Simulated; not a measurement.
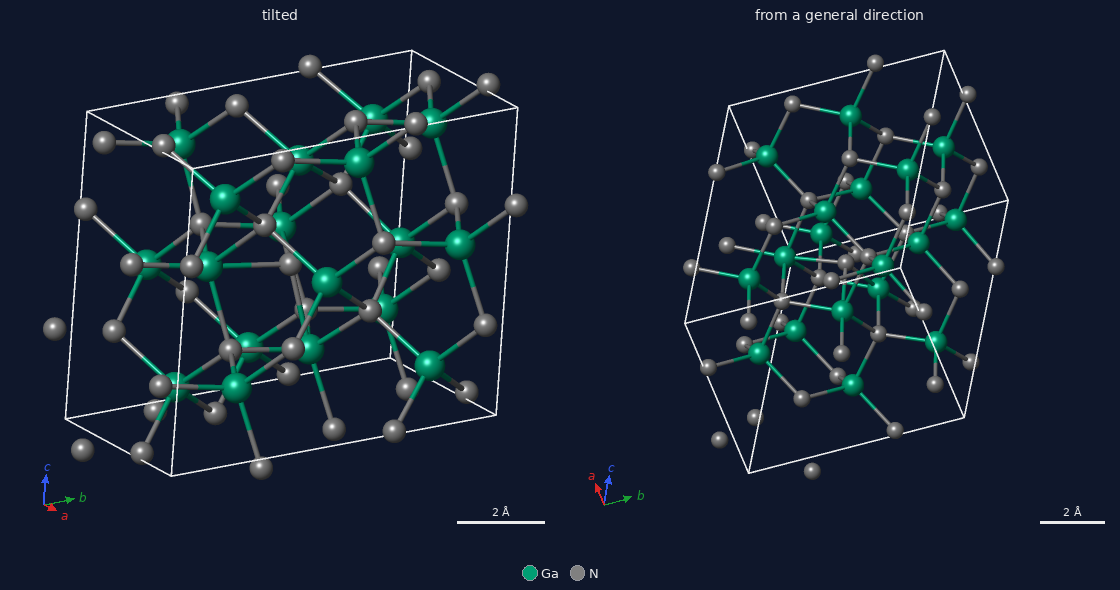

Ball-and-stick representation of a periodic structure, projected slightly off an axis and from a general direction. Lines trace the edges of the supercell. The host is GaN, in a cell of 36 sites, and the cell is neutral.

Which defect is modelled here, and what are its neighbours?

Answer. An interstitial nitrogen atom. It is bonded to three Ga in a trigonal pyramidal arrangement at about 2.1 Å.

Calculation details: unnamed code, DFT PBE, scalar-relativistic, plane waves, PAW; a 420 eV plane-wave basis, Brillouin-zone sampling on a 2×2×2 mesh, Gaussian smearing of 0.02 eV, collinear spins.

Does the defective cell carry a moment?

Answer. Yes, a net moment of 3.0 μB per cell in this solution.

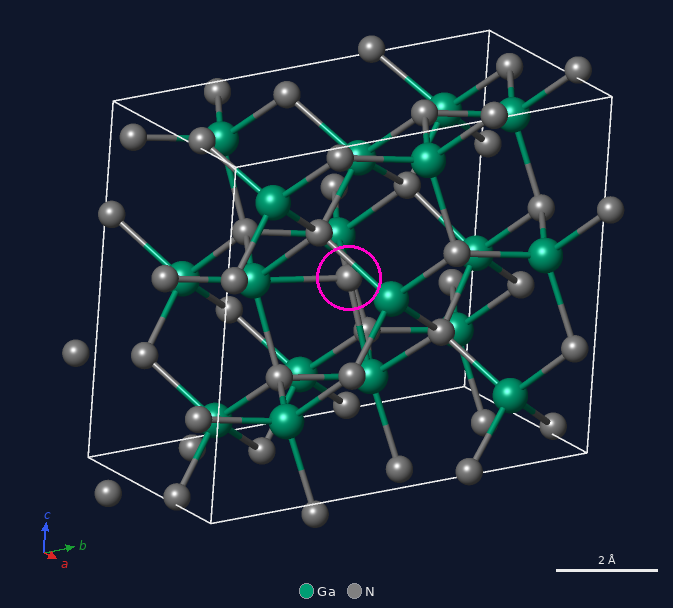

The same cell with a ring at the defect's site.

The atoms were relaxed in the host's cell with the program, DFT PBE, scalar-relativistic, plane waves, PAW.

The PBE relaxation behind this (37 atoms in its input) needed 80 s of wall time on 8 threads of Arm Neoverse V2, with a peak memory of 3.1 GiB. The machine was shared with other jobs. The program was a development build.
